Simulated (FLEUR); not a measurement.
## I: 5 runs along one coordinate

System: I (I4/mmm, 1 atom in the cell).
Method: Kohn-Sham DFT of a periodic cell, PW91, all-electron, spin-polarised (FLEUR MaX-R8.1 (later development tree)).

The 5 runs differ only in the geometry, by an even scaling of the cell at fixed fractional positions. The structure derives from a Materials Project entry.

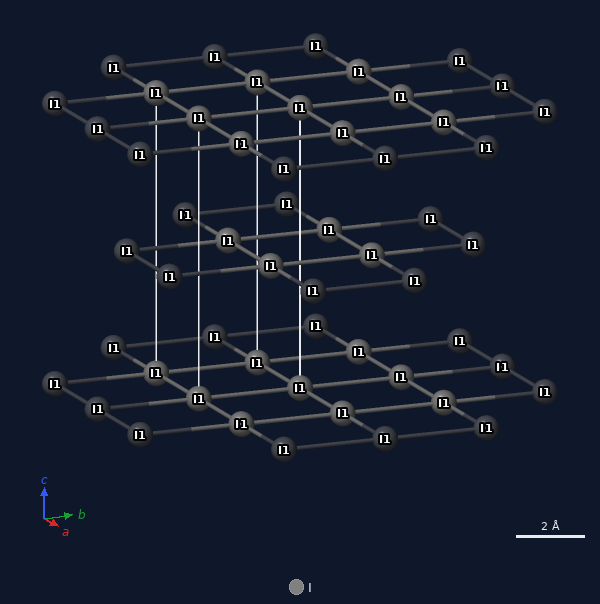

Figure 1. The structure of run 3 (ball-and-stick view of the cell 2 times as large as that of the calculation, set on its symmetry axes, repeated 2 × 2 × 1, seen slightly off an axis; neighbours outside the cell are drawn fainter; atoms are numbered from 1 in the order of the input).

**Input of run 3**
```
<?xml version="1.0" encoding="UTF-8" standalone="no"?>
<fleurInput fleurInputVersion="0.39">
   <comment>
      I                                                                                                   
   </comment>
   <calculationSetup>
      <cutoffs Kmax="3.8" Gmax="11.8" GmaxXC="11.8" numbands="0"/>
      <scfLoop itmax="60" minDistance="0.00001" maxIterBroyd="15" imix="Anderson" alpha="0.05" precondParam="0.0" spinf="2.0" sdNocoIR="T"/>
      <coreElectrons ctail="T" frcor="F" kcrel="0" coretail_lmax="0"/>
      <xcFunctional name="pw91" relativisticCorrections="F"/>
      <magnetism jspins="2"/>
      <soc l_soc="F" theta="0.0" phi="0.0" spav="F"/>
      <expertModes spex="0" secvar="F"/>
      <geometryOptimization l_f="F" forcealpha="1.0" forcemix="BFGS" epsdisp="0.00001" epsforce="0.00001"/>
      <ldaU l_linMix="F" mixParam="0.05" spinf="1.0"/>
   </calculationSetup>
   <cell>
      <bzIntegration valenceElectrons="23.0" mode="hist" fermiSmearingEnergy="0.00183747">
         <kPointListSelection listName="default-1"/>
         <!-- k-points included here -->
         <xi:include xmlns:xi="http://www.w3.org/2001/XInclude" href="kpts.xml"> </xi:include>
      </bzIntegration>
      <!-- symmetry operations included here -->
      <xi:include xmlns:xi="http://www.w3.org/2001/XInclude" href="sym.xml"> </xi:include>
      <bulkLattice scale="1.0000000000">
         <bravaisMatrix>
            <row-1>   -3.0565488585910172     3.0565488585910172     8.0593190940030777</row-1>
            <row-2>    3.0565488585910172    -3.0565488585910172     8.0593190940030777</row-2>
            <row-3>    3.0565488585910172     3.0565488585910172    -8.0593190940030777</row-3>
         </bravaisMatrix>
      </bulkLattice>
   </cell>
   <atomSpecies>
      <species name="Iodine (I).500" element="I" atomicNumber="53">
         <mtSphere radius="2.66" gridPoints="879" logIncrement="0.015"/>
         <atomicCutoffs lmax="11" lnonsphr="8"/>
         <electronConfig flipSpins="F">
            <coreConfig>(1s1/2) (2s1/2) (2p1/2) (2p3/2) (3s1/2) (3p1/2) (3p3/2) (4s1/2) (3d3/2) (3d5/2)</coreConfig>
            <valenceConfig>(4p1/2) (4p3/2) (5s1/2) (4d3/2) (4d5/2) (5p1/2) (5p3/2)</valenceConfig>
            <stateOccupation state="(5p1/2)" spinUp="0.8333333333333" spinDown="0.8333333333333"/>
            <stateOccupation state="(5p3/2)" spinUp="1.9166666666667" spinDown="1.4166666666667"/>
         </electronConfig>
         <energyParameters s="5" p="5" d="5" f="4"/>
         <lo type="SCLO" l="1" n="4" eDeriv="0"/>
         <lo type="SCLO" l="1" n="4" eDeriv="1"/>
         <lo type="SCLO" l="2" n="4" eDeriv="0"/>
         <lo type="SCLO" l="2" n="4" eDeriv="1"/>
         <lo type="SCLO" l="0" n="5" eDeriv="2"/>
         <lo type="SCLO" l="3" n="4" eDeriv="2"/>
      </species>
   </atomSpecies>
   <atomGroups>
      <atomGroup species="Iodine (I).500">
         <relPos label="                   1">.0000000000 .0000000000 .0000000000</relPos>
         <force calculate="T" relaxXYZ="TTT"/>
      </atomGroup>
   </atomGroups>
   <output dos="F" band="F" slice="F">
      <checks vchk="F" cdinf="F"/>
      <bandDOS minEnergy="-.5*Htr" maxEnergy="0.5*Htr" sigma="0.015" storeEVData="T"/>
      <vacuumDOS vacdos="F" integ="F" star="F" nstars="0" locx1="0.0" locy1="0.0" locx2="0.0" locy2="0.0" nstm="0" tworkf="0.0"/>
      <unfoldingBand unfoldBand="F" supercellX="1" supercellY="1" supercellZ="1"/>
      <plotting iplot="0" polar="F">
         <plot TwoD="T" vec1="  1.0  0.0  0.0" vec2="  0.0  1.0  0.0" vec3="  0.0  0.0  1.0" zero="  0.0  0.0  0.0" file="plot"/>
      </plotting>
      <chargeDensitySlicing numkpt="0" minEigenval="0.0" maxEigenval="0.0" nnne="0" pallst="F"/>
      <specialOutput eonly="F"/>
      <moessbauerParams electricFieldGradient="T" isomerShift="T" coreHyperfine="T" valenceHyperfine="T"/>
      <magneticCircularDichroism mcd="F" energyLo="-10.0" energyUp="0.0"/>
   </output>
  <!-- We include the file relax.xml here to enable relaxations (see documentation) -->
  <xi:include xmlns:xi="http://www.w3.org/2001/XInclude" href="relax.xml"> <xi:fallback/> </xi:include>
</fleurInput>
```

Command:
```bash
inpgen -f crystal.txt -profile fastHighL; fleur_MPI
```

Run 2 has the same physical settings and fractional positions; its lattice vectors (Å) are:
```
  -1.595596    1.595596    4.207168
   1.595596   -1.595596    4.207168
   1.595596    1.595596   -4.207168
```

**Results, with one run withheld**

```csv
run,volume per atom (Å³),"free energy per atom, from the lowest run given (meV)"
1,41.952,15.17
2,42.845,?
3,44.630,0.00
4,46.415,3.46
5,47.308,8.31
```

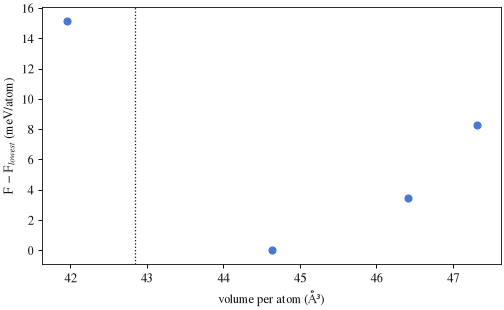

Figure 2. Free energy per atom of the runs given; the dotted line marks run 2.

What should run 2 give?

A quadratic polynomial in V^(−2/3) (the Birch–Murnaghan form), fitted to the 4 runs given, misses them by at most 0.07 meV per atom. With x = V^(−2/3) − 0.07905 Å⁻², it reads F = −0.054087 − 271.11 x + 1.1393e+06 x² (meV per atom). At run 2 it gives 7.06 meV per atom, and the run itself gives 6.92. The fit has its minimum at 44.892 Å³ per atom, where V d²F/dV² gives 22.7 GPa. Cell shape and fractional positions are held, so this is the stiffness under even scaling; the relaxed bulk modulus wasn't computed and can be far lower in a crystal of layers, chains or molecules like this one.

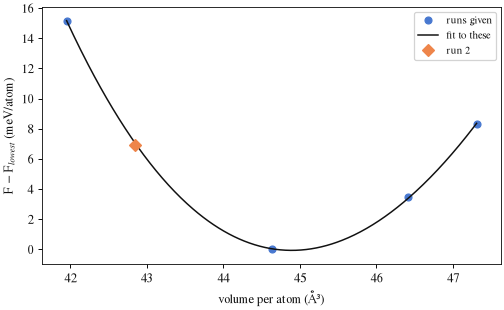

Figure 3. The fit and the withheld run.

**Output (run 2)**
```
Welcome to FLEUR        (www.flapw.de)
      MaX-Release 8.1          (www.max-centre.eu)

 ========== k-point set info ==========
 Selected k-point list: default-1
 k-point list type: mesh
 11 x 11 x 11
 Number of k points: 126

 ------------Calculation Setup---------------------------
 Number of MPI-tasks      :            1
 Number of PE/node        :            1
 Number of OMP-threads    :            1
 Most efficient MPI parallelization for:
           1           2           3           6           7           9          14          18          21          42          63         126
 Additional eigenvalue parallelization possible
 Number of basis functions:          335
 Approximate size of matrices (H+S) per k-point:         0.002 GB
 --------------------------------------------------------

 Iteration:     1   Distance:       4.10561066 me/bohr^3

 Iteration:     2   Distance:       3.85611978 me/bohr^3

 Iteration:     3   Distance:       0.88371786 me/bohr^3

 Iteration:     4   Distance:       0.79295008 me/bohr^3

 Iteration:     5   Distance:       0.27463696 me/bohr^3

 Iteration:     6   Distance:       0.12869265 me/bohr^3

 Iteration:     7   Distance:       0.11996142 me/bohr^3

 Iteration:     8   Distance:       0.03863216 me/bohr^3

 Iteration:     9   Distance:       0.00499677 me/bohr^3

 Iteration:    10   Distance:       0.00511622 me/bohr^3

 Iteration:    11   Distance:       0.00022518 me/bohr^3

 Iteration:    12   Distance:       0.00004026 me/bohr^3

 Iteration:    13   Distance:       0.00002638 me/bohr^3

 Iteration:    14   Distance:       0.00000511 me/bohr^3

 ********************************************************************
 Run finished successfully
 Stop message:
   all done
 ********************************************************************
```

Timing: 5 timed runs behind this (PW91 equation of state) took 82 to 90 s of wall time each (median 86 s), on one thread of Intel Xeon Platinum 8375C (Ice Lake). The hosts were shared with other jobs.
